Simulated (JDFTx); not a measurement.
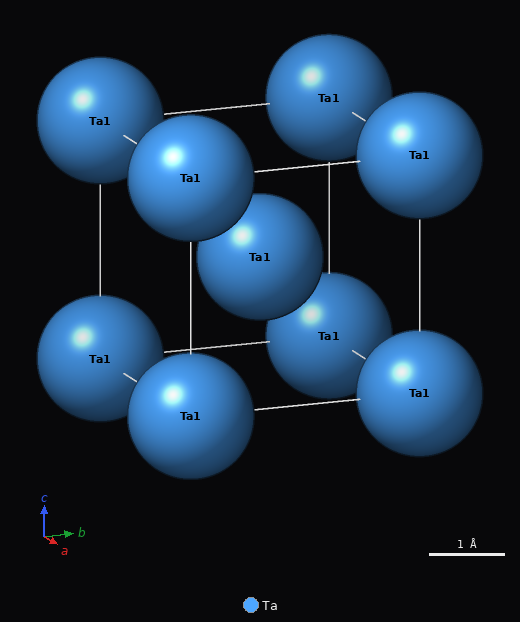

Fig. 1: The input geometry (spheres-only view of the cell 2 times as large as that of the calculation, set on its symmetry axes, seen slightly off an axis; atoms are numbered from 1 in the order of the input).

Converge calculation, with input and output: Ta

Ta (Im-3m, 1 atom in the cell), computed with Kohn-Sham DFT of a periodic cell, BLYP, unnamed-code-NC-PBE, no spin polarisation (JDFTx 1.7.0 (patched build)).

The structure derives from an entry of the Crystallography Open Database.

**What the program printed**
```
*************** JDFTx 1.7.0 (patched build) ***************

Input parsed successfully to the following command list (including defaults):
[... the input with its defaults ...]

---------- Setting up symmetries ----------

Found 48 point-group symmetries of the bravais lattice
Found 48 space-group symmetries with basis
Applied RMS atom displacement 0 bohrs to make symmetries exact.

---------- Initializing the Grid ----------
R =
[     -3.12047      3.12047      3.12047  ]
[      3.12047     -3.12047      3.12047  ]
[      3.12047      3.12047     -3.12047  ]
unit cell volume = 121.54
G =
[ 4.28637e-17    1.00677    1.00677  ]
[    1.00677 4.28637e-17    1.00677  ]
[    1.00677    1.00677 4.28637e-17  ]
Minimum fftbox size, Smin = [  32  32  32  ]
Chosen fftbox size, S = [  32  32  32  ]

---------- Exchange Correlation functional ----------
Initialized LibXC exchange functional 'Becke 88'
Initialized LibXC correlation functional 'Lee, Yang & Parr'

---------- Setting up pseudopotentials ----------
Width of ionic core gaussian charges (only for fluid interactions / plotting) set to 0

Reading pseudopotential file 'pseudo/Ta.upf':
  'Ta' pseudopotential, 'PBE' functional
  the unnamed code make-channels, of a published file: Generated using ONCVPSP code by D. R. Hamann

Initialized 1 species with 1 total atoms.

Folded 1 k-points by 11x11x11 to 1331 k-points.

---------- Setting up k-points, bands, fillings ----------
Reduced to 56 k-points under symmetry.
Computing the number of bands and number of electrons
Calculating initial fillings.
nElectrons:  27.000000   nBands: 20   nStates: 56

----- Setting up reduced wavefunction bases (one per k-point) -----
average nbasis = 1305.711 , ideal nbasis = 1306.518

---------- Setting up ewald sum ----------
Optimum gaussian width for ewald sums = 1.948352 bohr.
Real space sum over 2197 unit cells with max indices [  6  6  6  ]
Reciprocal space sum over 2197 terms with max indices [  6  6  6  ]

---------- Allocating electronic variables ----------
Initializing wave functions:  linear combination of atomic orbitals
Note: number of bands (20) exceeds available atomic orbitals (17)
Ta pseudo-atom occupations:   s ( 2 2 )  p ( 6 )  d ( 3 )  f ( 14 )
	FillingsUpdate:  mu: +1.006607622  nElectrons: 27.000000
LCAOMinimize: Iter:   0  F: -263.6650875200878090  |grad|_K:  2.375e-04  alpha:  1.000e+00
	FillingsUpdate:  mu: +1.008737876  nElectrons: 27.000000
LCAOMinimize: Iter:   1  F: -263.6655625661456384  |grad|_K:  5.714e-06  alpha:  7.478e-01  linmin:  1.383e-02  cgtest: -1.071e-01
	FillingsUpdate:  mu: +1.008727354  nElectrons: 27.000000
LCAOMinimize: Iter:   2  F: -263.6655629282353743  |grad|_K:  6.252e-07  alpha:  1.005e+00  linmin: -6.486e-04  cgtest:  1.332e-01
LCAOMinimize: Encountered beta<0, resetting CG.
	FillingsUpdate:  mu: +1.008721860  nElectrons: 27.000000
LCAOMinimize: Iter:   3  F: -263.6655629314996077  |grad|_K:  2.295e-08  alpha:  7.467e-01  linmin: -3.178e-04  cgtest:  4.811e-03
LCAOMinimize: Converged (|Delta F|<1.000000e-06 for 2 iters).

-------- Electronic minimization -----------
Will mix electronic density at each iteration.
	FillingsUpdate:  mu: +1.008721860  nElectrons: 27.000000
	FillingsUpdate:  mu: +1.004375549  nElectrons: 27.000000
SCF: Cycle:  0   F: -263.680107272853661   dF: -1.454e-02   |Residual|: 1.693e-02   |deigs|: 1.044e-01
	FillingsUpdate:  mu: +1.002710752  nElectrons: 27.000000
SCF: Cycle:  1   F: -263.680521219681054   dF: -4.139e-04   |Residual|: 5.973e-03   |deigs|: 5.446e-03
	FillingsUpdate:  mu: +1.002000888  nElectrons: 27.000000
SCF: Cycle:  2   F: -263.680549519742840   dF: -2.830e-05   |Residual|: 2.384e-03   |deigs|: 2.069e-03
	FillingsUpdate:  mu: +1.001941793  nElectrons: 27.000000
SCF: Cycle:  3   F: -263.680550087484619   dF: -5.677e-07   |Residual|: 6.754e-04   |deigs|: 1.536e-04
	FillingsUpdate:  mu: +1.001920692  nElectrons: 27.000000
SCF: Cycle:  4   F: -263.680550275924702   dF: -1.884e-07   |Residual|: 3.347e-04   |deigs|: 1.041e-04
	FillingsUpdate:  mu: +1.001912948  nElectrons: 27.000000
SCF: Cycle:  5   F: -263.680550316009999   dF: -4.009e-08   |Residual|: 2.265e-04   |deigs|: 7.218e-05
	FillingsUpdate:  mu: +1.001912863  nElectrons: 27.000000
SCF: Cycle:  6   F: -263.680550326282400   dF: -1.027e-08   |Residual|: 8.911e-05   |deigs|: 1.680e-05
	FillingsUpdate:  mu: +1.001913448  nElectrons: 27.000000
SCF: Cycle:  7   F: -263.680550328379809   dF: -2.097e-09   |Residual|: 3.961e-05   |deigs|: 7.412e-06
	FillingsUpdate:  mu: +1.001914027  nElectrons: 27.000000
SCF: Cycle:  8   F: -263.680550328912432   dF: -5.326e-10   |Residual|: 8.202e-06   |deigs|: 7.061e-06
	FillingsUpdate:  mu: +1.001913859  nElectrons: 27.000000
SCF: Cycle:  9   F: -263.680550328980644   dF: -6.821e-11   |Residual|: 3.119e-06   |deigs|: 4.545e-06
SCF: Converged (|Delta E|<1.000000e-09 for 2 iters).

Setting wave functions to eigenvectors of Hamiltonian
WARNING: the partial cores' own exchange and correlation, taken off the total, pulls at atoms by up to 2.1e-30 Eh/a0
   and adds 15157.460 GPa to the pressure: cores overlap, or the grid is coarse for them. See exc-core.

# Stress tensor in Cartesian coordinates [Eh/a0^3]:
[     -0.51549            0            0  ]
[            0     -0.51549            0  ]
[            0            0     -0.51549  ]

# Ionic positions in cartesian coordinates:
ion Ta   0.000000000000000   0.000000000000000   0.000000000000000 1

# Forces in Cartesian coordinates:
force Ta  -0.000000000000000  -0.000000000000000   0.000000000000000 1

# Energy components:
   Eewald =     -212.5484120538281445
       EH =       65.6689769110602839
     Eloc =     -170.1595457034004539
      Enl =      -60.8449487865561238
      Exc =      -49.0171335666163728
 Exc_core =       32.5414279567777029
       KE =      130.6788179182417480
-------------------------------------
     Etot =     -263.6808173243214242
       TS =       -0.0002669953408011
-------------------------------------
        F =     -263.6805503289806438

IonicMinimize: Iter:   0  F: -263.680550328980644  |grad|_K:  0.000e+00
IonicMinimize: Converged (|grad|_K<1.000000e-04).

#--- Lowdin population analysis ---
# oxidation-state Ta +0.062

Dumping 'run.eigStats' ...
	eMin: -1.464880 at state 0 ( [ +0.000000 +0.000000 +0.000000 ] spin 0 )
	HOMO: +0.998488 at state 28 ( [ +0.090909 +0.363636 -0.363636 ] spin 0 )
	mu  : +1.001914
	LUMO: +1.001411 at state 33 ( [ +0.090909 -0.454545 -0.454545 ] spin 0 )
	eMax: +1.733793 at state 26 ( [ +0.090909 +0.272727 -0.272727 ] spin 0 )
	HOMO-LUMO gap: +0.002923
	Optical gap  : +0.012214 at state 27 ( [ +0.090909 +0.272727 -0.181818 ] spin 0 )
Done!
```

This output came from the following input.

**Input**
```
lattice \
   -3.1204669551     3.1204669551     3.1204669551 \
    3.1204669551    -3.1204669551     3.1204669551 \
    3.1204669551     3.1204669551    -3.1204669551
coords-type Cartesian
ion Ta     0.0000000000     0.0000000000     0.0000000000 1

ion-species pseudo/Ta.upf
elec-cutoff 37
elec-ex-corr gga-x-b88 gga-c-lyp
kpoint-folding 11 11 11
elec-smearing Cold 0.0036749322
elec-n-bands 20
electronic-SCF nIterations 100 energyDiffThreshold 1e-09
electronic-minimize nIterations 30 energyDiffThreshold 1e-7
forces-output-coords Cartesian

dump-name run.$VAR
dump End Ecomponents EigStats BandEigs Kpoints Forces Stress
```

Command:
```bash
jdftx -c 1 -i Ta.in -o Ta.out
```

**Key numbers**

```json
{"quantity": "outcome", "value": "converged"}
{"quantity": "space group (tolerance 0.01 Å)", "value": "Im-3m (229)"}
{"quantity": "electrons treated", "value": "27"}
{"quantity": "free energy", "value": "−7175.1133 eV"}
{"quantity": "Fermi energy", "value": "27.263 eV"}
{"quantity": "gap on the k-point mesh", "value": "none (metallic)"}
{"quantity": "pressure", "value": "15166.24 GPa"}
{"quantity": "largest force (length of the vector)", "value": "under 0.001 eV/Å"}
{"quantity": "hardware", "value": "1 thread of Arm Neoverse V1, 24 GiB of memory available, shared host"}
{"quantity": "wall time", "value": "36 s"}
{"quantity": "peak memory", "value": "0.09 GiB"}
```

**Notes**

Settings noted for this run: smearing_width set to 0.2. The settings depart from the standard set-up of this series, which can bear on the numbers. Notes on the run: WARNING: the partial cores' own exchange and correlation, taken off the total, pulls at atoms by up to 2.1e-30 Eh/a0. Spin–orbit coupling is left out, which matters for Ta.
